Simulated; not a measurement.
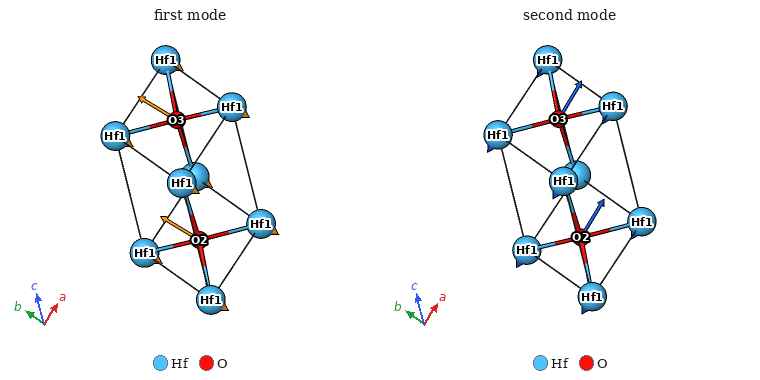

Two computed energy maps of cells of HfO₂. The picture above is the structure of the first map; its two panels give the patterns of the first and the second mode as arrows.

Map 1

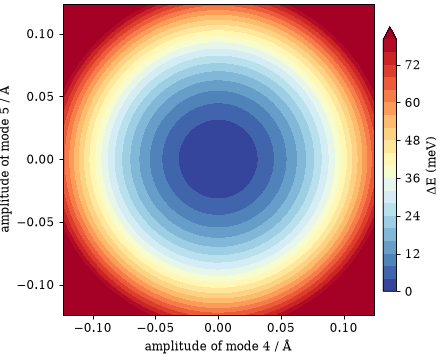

HfO2 (Fm-3m, No. 225; 3 atoms in the cell). 
- The energy is mapped over two normal modes frozen in (zone-centre modes of the 3-atom cell of this scan).
- Coordinates scanned: (1) amplitude of mode 4 (238 cm⁻¹), largest displacement; (2) amplitude of mode 5 (238 cm⁻¹), largest displacement.
- Nothing is relaxed (the cell and all other modes fixed).
- The scan uses a 9 × 9 grid; 15 points were computed and 66 follow by symmetry.
- Points are written as (first, second).
- Energies are in meV per cell, from the lowest grid point.
- These are results of DFT PBEsol, scalar-relativistic, plane waves, PAW, not measurements. Settings: cutoff 520 eV, k-mesh 8×8×8, gaussian smearing 0.05 eV, no spin polarisation.

Drawn: filled contours, one colour for all values above the top of the scale. Between grid points the surface is interpolated.

Map 2

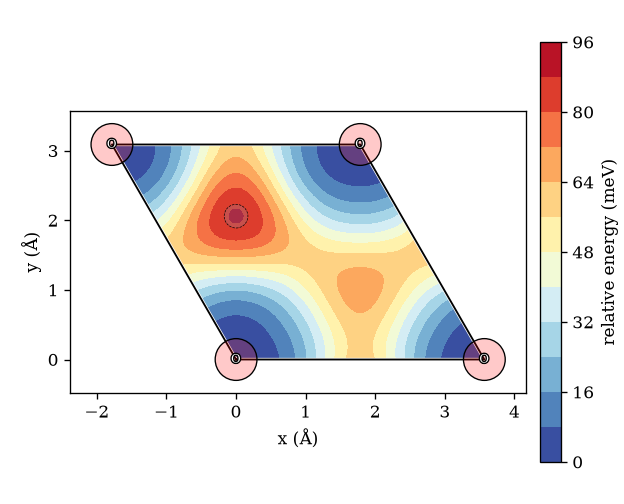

Ag on a HfO₂(111) slab cut from the Fm-3m phase, its upper half relaxed before the scan (6 atoms of substrate and one adsorbate in a 1 × 1 cell). 
- Ag is moved over the surface cell; relaxed at each place: the height of the adsorbate's atoms; substrate rigid; the origin of the map has the adsorbate above O6.
- Places are given modulo a cell vector. The map is drawn in real space over the plane of the surface.
- Grid: 6 × 6 points; 10 points were computed and 26 follow by symmetry.
- Energies are in meV, from the lowest grid point.
- With one adsorbate in each 1 × 1 cell, its nearest image is 3.6 Å away, so neighbouring adsorbates interact.
- This map comes from DFT PBEsol, scalar-relativistic, plane waves, PAW. Settings: cutoff 420 eV, k-mesh 9×9×1, gaussian smearing 0.05 eV, spin-polarised.

The picture shows filled contours, labelled circles for the atoms of the top layer and small ones for the second layer, the outline of one cell of the plane. Between grid points the surface is interpolated.

Summarise the maps one by one.

Answer. Map 1: The lowest grid point is at (0.000 Å, 0.000 Å). No other kind of well shows on this grid. The highest grid point, (−0.124 Å, −0.124 Å), lies 144 meV above the lowest. The gap on the k-mesh is 3.7 eV at the lowest point and runs from 3.7 to 3.7 eV over the map.
Map 2: The lowest grid point is at the top site over a surface O atom, (0/6, 0/6) of the cell vectors. No other kind of well shows on this grid. The highest grid point, a threefold hollow over a second-layer Hf atom, (2/6, 4/6) of the cell vectors, lies 89 meV above the lowest. On the interpolated surface the easiest way out of the lowest well to its copy in the next cell or period passes a barrier of about 59 meV. At the lowest point the adsorbate has 1 O at 2.52 Å as nearest neighbours, at the highest 1 Hf at 3.25 Å and 3 O at 3.22 Å. Its relaxed height above the top atom is 2.52 Å at the lowest and 2.47 Å at the highest point.

PAW datasets: the set soft_1.

Of two timed runs behind this (inputs of 3 to 7 atoms), the shorter took 5.5 min of wall time and the longer 8.4 min, on 1 to 2 threads of AMD EPYC 9R45 (Zen 5) or Arm Neoverse N1. Launch command of the longer: `dft run input.yaml --threads 2 --pin off --max-ram 6144MiB --backend cpu --events-out ev --progress --plain --runs-dir out`. The hosts were shared with other jobs. The program was a development build.
